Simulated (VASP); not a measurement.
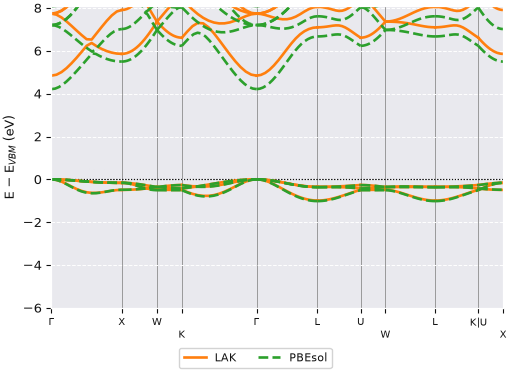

Band structures of rocksalt RbBr, space group Fm-3m (No. 225), 2 atoms in the primitive cell (cubic a = 6.854 Å), by two methods on the same cell. Each is counted from its own valence-band top.

How do the methods compare?

LAK gives a gap of 4.84 eV along the path and PBEsol gives a gap of 4.21 eV along the path.

Settings. LAK: VASP PAW PBE potentials, release 64 (Rb_sv, Br), no spin polarisation, no spin-orbit coupling, 7×7×7 k mesh, 520 eV cutoff, Fermi-Dirac smearing of 0.05 eV (VASP 6.6.1). PBEsol: VASP PAW PBE potentials, release 64 (Rb_sv, Br), no spin polarisation, no spin-orbit coupling, 7×7×7 k mesh, 520 eV cutoff, Fermi-Dirac smearing of 0.05 eV (VASP 6.6.1).

The PAW data sets were made with another functional. Spin-orbit coupling is left out, which matters for Br. LDA, GGA and most meta-GGA functionals understate gaps.

Time and hardware: of two timed runs behind this (inputs of 2 atoms), the shorter took 65 s of wall time and the longer 3.6 min, on one MPI rank of Intel Xeon 6975P-C (Granite Rapids) or Intel Xeon Platinum 8488C (Sapphire Rapids). The hosts were shared with other jobs.
